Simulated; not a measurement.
## Electronic structure of Ba3Nb2ZnO9 in real space

Input file:

```
crystal:
  lattice:
    - [5.7883717576, 0.0, 0.0]
    - [-2.8941858788, 5.0128769887, 0.0]
    - [0.0, 0.0, 7.1103482538]
  atoms:
    - { symbol: Ba, position: [0.6666666667, 0.3333333333, 0.3351139429] }
    - { symbol: Ba, position: [0.3333333333, 0.6666666667, 0.6648860571] }
    - { symbol: Ba, position: [0.0, 0.0, 0.0] }
    - { symbol: Nb, position: [0.3333333333, 0.6666666667, 0.177364778] }
    - { symbol: Nb, position: [0.6666666667, 0.3333333333, 0.822635222] }
    - { symbol: Zn, position: [0.0, 0.0, 0.5] }
    - { symbol: O, position: [0.827774933, 0.172225067, 0.6757684581] }
    - { symbol: O, position: [0.827774933, 0.6555498659, 0.6757684581] }
    - { symbol: O, position: [0.3444501341, 0.172225067, 0.6757684581] }
    - { symbol: O, position: [0.6555498659, 0.827774933, 0.3242315419] }
    - { symbol: O, position: [0.172225067, 0.3444501341, 0.3242315419] }
    - { symbol: O, position: [0.172225067, 0.827774933, 0.3242315419] }
    - { symbol: O, position: [0.5, 0.0, 0.0] }
    - { symbol: O, position: [0.0, 0.5, 0.0] }
    - { symbol: O, position: [0.5, 0.5, 0.0] }
kpoints:
  mp_grid: { grid: [6, 6, 4] }
  band_path:
    path:
      - [0.0, 0.0, 0.0]
      - [0.5, 0.0, 0.0]
      - [0.3333333333, 0.3333333333, 0.0]
      - [0.0, 0.0, 0.5]
      - [0.5, 0.0, 0.5]
      - [0.3333333333, 0.3333333333, 0.5]
      - [0.0, 0.0, 0.15]
    npoints: 1
hamiltonian:
  xc: pbe
scf:
  occupations: { method: fixed }
  n_extra_bands: 14
magnetization:
  noncollinear: true
  spin_orbit: true
output:
  forces: true
  stress: true
  eigenvalues: true
  write_density: true
  write_potential: true
  elf: true
  volumetric_format: npy
```

Below, planes, directions and counts refer to the conventional cell (a = 5.79 Å, b = 5.79 Å, c = 7.11 Å, α = 90.00°, β = 90.00°, γ = 120.00°).

Space group P-3m1; a structure from a database of computed crystals, not necessarily the ambient phase; started from the database structure prototype, which need not be the ambient phase; computed pressure about 3 GPa in this cell.

These are results of DFT, PBE with spin-orbit coupling, plane waves, PAW, not measurements.

In a PAW calculation such maps are meaningful between the atoms, not at the nuclei.

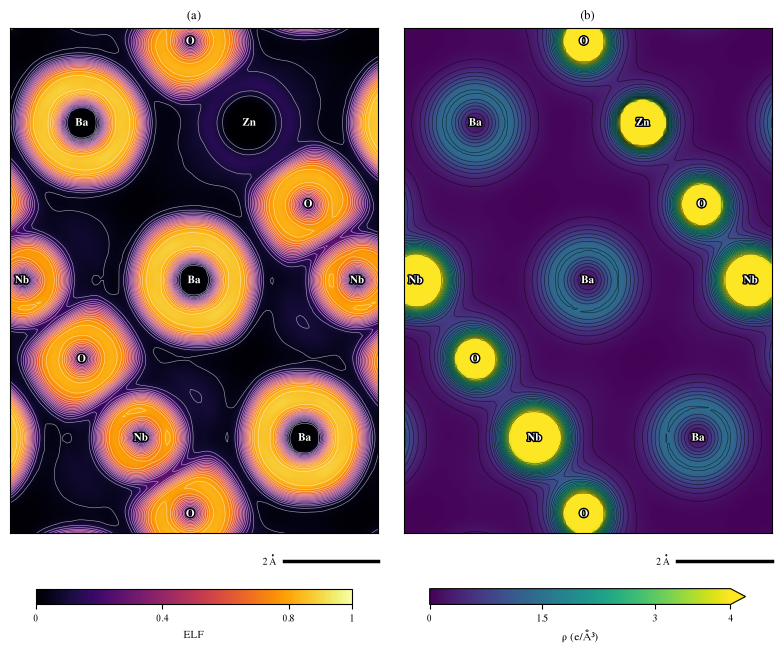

Figure 1. (a) electron localisation function; (b) valence charge density (pseudo) on the (110) plane of the conventional cell.

Question: What does the map show?

Answer:
- The section cuts through Ba, Nb, Zn and O sites.
- Nb–O (1.92 Å): ρ at the midpoint is about 1.1 e/Å³; the ELF peaks at about 0.80 in the valence shell of O, 0.6 Å from its nucleus, and drops to about 0.25 between the two atoms: no shared electron pair shows on this line.
- Zn–O (2.13 Å): the density is about 0.41 e/Å³ at the midpoint; the ELF peaks at about 0.85 in the valence shell of O, 0.6 Å from its nucleus, and is about 0.15 at the midpoint (no shared electron pair shows on this line).
- Ba–O (2.91 Å): ρ at the midpoint is about 0.16 e/Å³; the ELF is about 0.10 at the midpoint: a closed-shell, largely ionic contact.
- Nb–O (2.09 Å): ρ at the midpoint is about 0.68 e/Å³; the ELF peaks at about 0.80 in the valence shell of O, 0.6 Å from its nucleus, and drops to about 0.20 between the two atoms: no localised pair shows between them.
- Between the atoms the lowest density in this plane is 0.03 e/Å³.
- The features right at Ba and Nb lie inside the PAW spheres, where the map follows smoothed inner orbitals and isn't to be read closely.

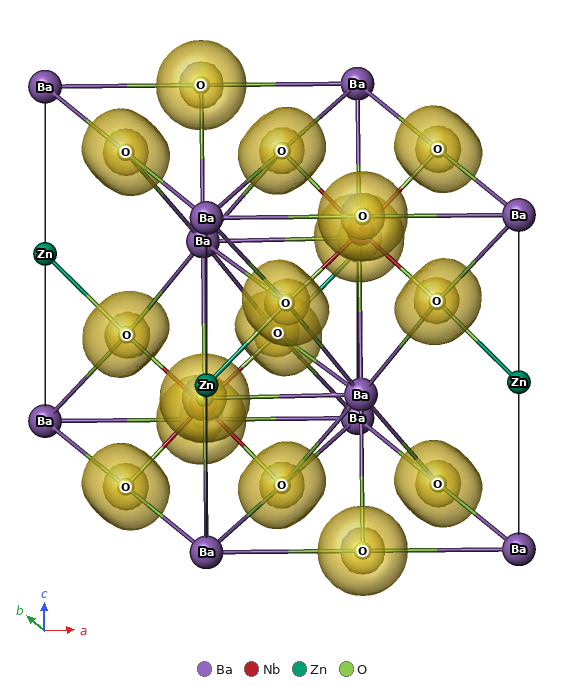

Figure 2. Isosurface of the electron localisation function at 0.75 (yellow), seen at an oblique angle. Only the valence region is drawn (cores and ρ < 0.01 e/Å³ removed). Sticks mark near contacts.

Question: Identify the bonds, lone pairs and shells in this picture.

Answer: The surface consists of nine regions wrapped around O (the valence shell of each), counted in one cell of 15 atoms. Any copies at cell faces, edges or corners count once.

Question: Does the calculation make it a metal, or give it a gap?

Answer: It is gapped, with a Kohn–Sham gap of 2.9 eV on the k-point mesh (the band edges may lie off the mesh, which would make the gap smaller).

Time and hardware: the run behind this (15 atoms in its input) took 44 s of wall time on one NVIDIA H100 GPU, with 2 threads of AMD EPYC 7R13 (Zen 3). The host was shared, and the program was a development build.
